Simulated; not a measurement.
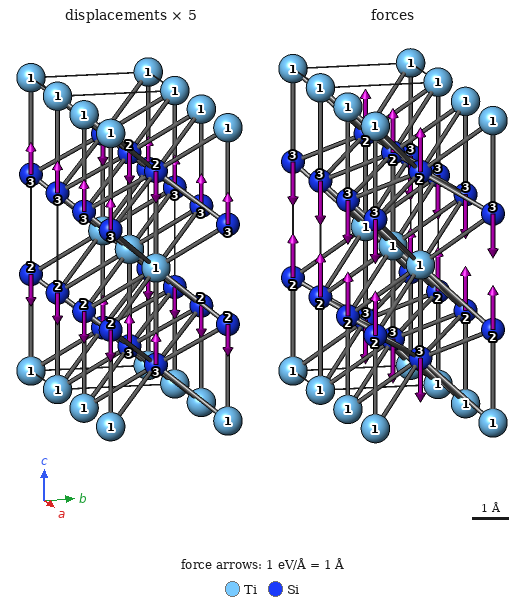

Left: a symmetric starting cell of TiSi$_{2}$, with purple arrows for the displacements applied to it (without the part that the change of the cell carries along). Right: the displaced structure with the computed forces. Besides, the cell is strained by +3.5 % along a, +3.1 % along c, +0.3 % along b (volume +6.9 %). A ball-and-stick model of the conventional cell (2 times the calculation's cell), repeated 3 × 1 × 1 with one cell outlined, seen slightly off an axis. Lengths and directions refer to the drawn axes.

The calculation used DFT PBE, scalar-relativistic, plane waves, PAW. Settings: plane-wave cutoff 420 eV; k-point mesh 18 × 18 × 18; occupations gaussian; smearing width 0.1 eV; no spin polarisation.

### How do the forces relate to the distortion?

The Si atoms are displaced by 0.19 Å relative to the cell: Si2 0.19 Å along −c. No relaxation follows. The starting cell wasn't computed here and needn't be at equilibrium, so the pressure needn't be due to the change alone. The pressure is −5.4 GPa (not all of it need come from the change, since the unchanged cell can be under pressure at this level too). The principal stresses (compression positive) are −2.8 GPa along a, −6.0 GPa along c, −7.4 GPa along b. The largest forces, 1.3 eV/Å, act on Si2 and Si3; on Si2 it points along +c. The forces point straight back along the displacements (cosine −1.00). Near-neighbour distances before and after: Si–Ti 2.675 → 2.837 Å, Si–Si 2.629 → 2.508 Å, Si–Ti 2.779 → 2.676 Å. The space group stays Immm (No. 71).

Run time: the PBE single point behind this (3 atoms in its input) took 33 s on one thread (processor not recorded). The program was a development build.
